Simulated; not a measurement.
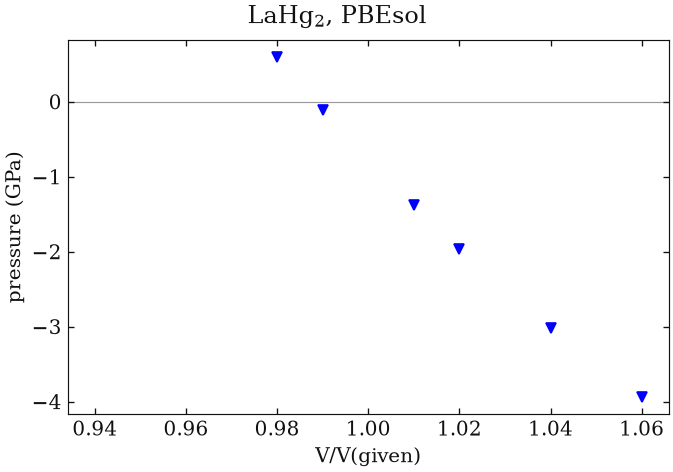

The plot gives the computed pressure against V/V(given) for LaHg₂, space group P-3m1 (No. 164).

Cell as given: a = 4.960 Å, b = 4.960 Å, c = 3.650 Å, α = 90.00°, β = 90.00°, γ = 120.00°; 3 atoms.

Calculation: periodic Kohn-Sham DFT of a crystal at fixed atoms, scaled to the stated factor times the given cell; pressure positive in compression. Level: PBEsol, no spin-orbit coupling.

method frozen-core PAW; relativity scalar; k mesh 10×10×11; occupations Fermi–Dirac; smearing width 0.03 eV; wave cutoff 420 eV; PAW set soft_2.

V(given) is 25.92 Å³/atom.

The points at V/V(given) 0.94 and 0.96 are left out of the plot. What values does the calculation give there?

```csv
V/V(given),pressure (GPa)
0.94,3.891
0.96,2.142
```

Keep in mind: PAW files made with PBE; field gradient without spin-orbit coupling on heavy atoms; no gap: field gradients move with the k mesh; no spin-orbit coupling on heavy atoms; the atomic fractions, and in a volume scan the shape, are frozen while scaling, which makes layered, chain and framework solids too stiff.

Time and hardware: 8 timed runs behind this (inputs of 3 atoms) took 12 to 26 s of wall time each (median 17 s), on one thread of Intel Xeon Platinum 8259CL (Skylake/Cascade Lake) or Intel Xeon Platinum 8488C (Sapphire Rapids). The hosts were shared with other jobs. The program was a development build.
